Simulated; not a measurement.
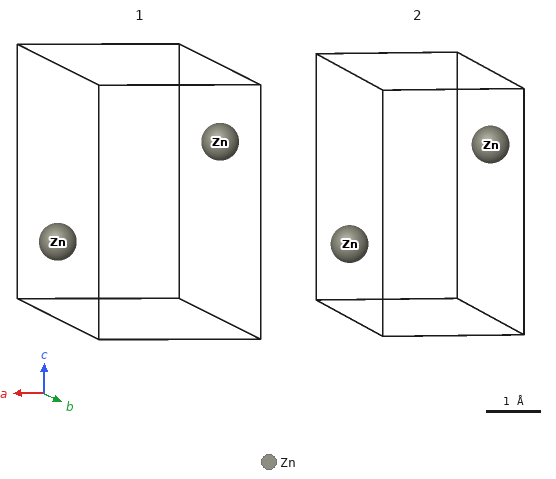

Two geometries of solid Zn (a generated structure, set up in Cmcm) (coarse preliminary run), drawn at one scale. One is the start of a relaxation, the other its converged end. The picture is a ball-and-stick view of the cell of the calculation, seen from a free direction.

Theory: DFT PBE, scalar-relativistic, plane waves, PAW. (plane-wave cutoff 420 eV; k-point mesh 9 × 9 × 4; occupations gaussian; smearing width 0.1 eV; no spin polarisation; cell and atoms relaxed; force threshold 0.05 eV/Å; at most 60 steps)

Which geometry has the lower energy?

Structure 2 is the relaxed one. Case: Ca → Zn on all its sites, cell and atoms relaxed. After 9 accepted moves (11 points after the start) the energy has fallen by 203 meV per atom. The pressure goes from −8.82 to −0.06 GPa. The line search rejected the trial step at point 4 of the run, counted from 0. At 1 point the geometry stayed and the basis and grid were re-selected for the new cell (energy shift of 1.7 meV per atom at most each time). The largest moves relative to the cell, 0.026 Å, are those of Zn atoms. The volume changes by −23.6 %, with a = b 3.041 → 2.652 Å (−12.8 %), c 4.998 → 4.837 Å (−3.2 %), γ 120.0° → 116.0°. Among the contacts that change: Zn–Zn 3.041 → 2.652 Å, Zn–Zn 3.054 → 2.818 Å, Zn–Zn 3.055 → 2.910 Å. Among the angles between lasting bonds that change: Zn–Zn–Zn 120.0° → 116.0°, Zn–Zn–Zn 60.0° → 64.0°, Zn–Zn–Zn 60.0° → 58.0°. The space group (tolerance 0.01 Å) goes from P6_3/mmc (No. 194) to Cmcm (No. 63). The run took of the order of 30 core-seconds on a shared host.
